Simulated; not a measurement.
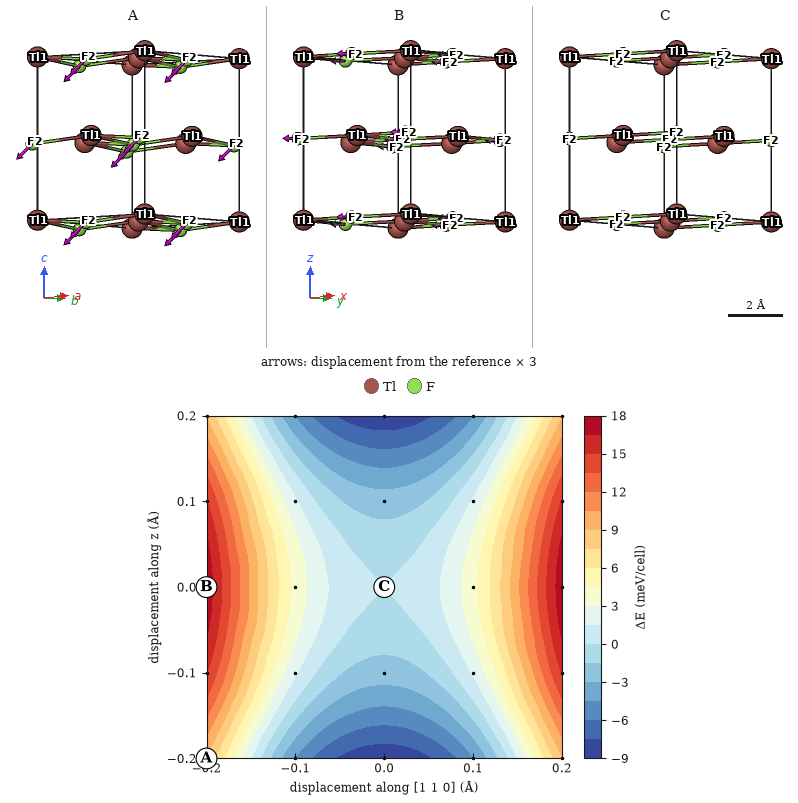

Solid TlF (Fmmm): F2 (one in each cell of 2 atoms) is moved over the plane of the Cartesian directions [1 1 0] and z, all else fixed. The map is interpolated between the computed points (dots). The lettered frames are marked on it. Style: ball-and-stick. Shown: the conventional cell (4 times the calculation's cell), nearly along the normal of the scanned plane. Purple arrows: displacements from the reference. Lengths and directions refer to the drawn axes.

These are results of DFT r2SCAN, scalar-relativistic, plane waves, PAW, not measurements. Set-up: plane-wave cutoff 500 eV; k-point mesh 8 × 8 × 8; occupations gaussian; smearing width 0.05 eV; no spin polarisation. Energies (free energies at the smearing named) are counted from the cell as listed in its source, which wasn't relaxed.

What does the map show?

Answer. In pairs of (displacement along [1 1 0] (Å); displacement along z (Å)): the lowest computed points lie at (0.00, −0.20), (0.00, 0.20) (−8.7 meV/cell), the highest at (−0.20, 0.00), (0.20, 0.00) (17.4 meV/cell). It lies on the edge of the grid, so the true minimum may be outside the range scanned. The frames lie at A (−0.20, −0.20): 8.8 meV/cell, B (−0.20, 0.00): 17.4 meV/cell, C (0.00, 0.00): 0.0 meV/cell.

The computed points:

Rows: displacement along [1 1 0] (Å); columns: displacement along z (Å); values in meV/cell.

|  | −0.20 | −0.10 | 0.00 | 0.10 | 0.20 |
| --- | --- | --- | --- | --- | --- |
| −0.20 | 8.8 | 15.1 | 17.4 | 15.1 | 8.8 |
| −0.10 | −4.6 | 1.7 | 4.0 | 1.7 | −4.6 |
| 0.00 | −8.7 | −2.3 | 0.0 | −2.3 | −8.7 |
| 0.10 | −4.6 | 1.7 | 4.0 | 1.7 | −4.6 |
| 0.20 | 8.8 | 15.1 | 17.4 | 15.1 | 8.8 |

Timing: 9 of the runs behind this (r2SCAN single point; inputs of 2 atoms) took 9.7 to 43 s of wall time each (median 19 s), on one thread of Arm Neoverse V1. Launch command: `dft run input.yaml --threads 1 --pin off --max-ram 2560MiB --backend cpu --events-out ev --progress --plain --runs-dir out`. The hosts were shared, so the times are rough. The program was a development build.
